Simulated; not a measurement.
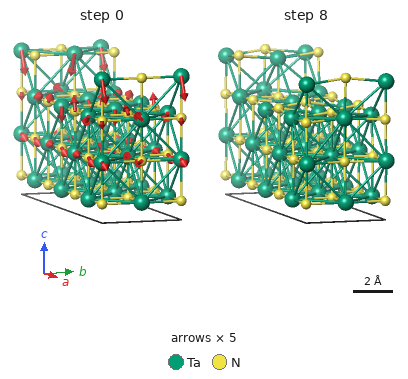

The structure of a slab of composition TaN (cut from the Fm-3m phase) before (left) and after (right) a constrained relaxation, at one scale. The red arrows give the displacements, 5 times their true length.

The picture is a ball-and-stick view of the cell of the calculation, outlined in the plane, without the vacuum, seen slightly off an axis.

Case: stripe over 1 of 3 cells, two steps. 12 atoms are held fixed.

Method: DFT PBEsol, scalar-relativistic, plane waves, PAW. (plane-wave cutoff 420 eV; k-point mesh 3 × 8 × 1; occupations gaussian; smearing width 0.1 eV; no spin polarisation; dipole correction; atoms relaxed in a fixed cell; force threshold 0.02 eV/Å; at most 45 steps)

Summarise the run.

Over 8 geometry steps the energy falls by 2.598 eV per cell of the calculation. Largest force component left free by the constraints: 3 eV/Å at the start, 0.013 eV/Å at the end. The largest moves, 0.28 Å, are those of Ta atoms. By element the largest moves are Ta 0.28 Å, N 0.20 Å. The cell stays as it was. Among the contacts that change: Ta–Ta 3.094 → 3.395 Å, Ta–Ta 3.094 → 2.845 Å, Ta–Ta 3.094 → 2.870 Å, Ta–Ta 3.094 → 3.300 Å. Bond angles that change, for instance: Ta–N–Ta 180.0° → 162.2°, Ta–N–Ta 180.0° → 163.6°, Ta–N–Ta 180.0° → 165.4°.

A run of the PBEsol relaxation behind this (40 atoms in its input) took 15 min (wall time) on 4 threads of Intel Xeon Platinum 8259CL (Skylake/Cascade Lake), with a peak memory of 4.9 GiB. Launch command: `dft run input.yaml --threads 4 --pin off --max-ram 11264MiB --backend cpu --events-out ev --progress --plain --runs-dir out`. The host was shared, so the time is rough. The program was a development build.
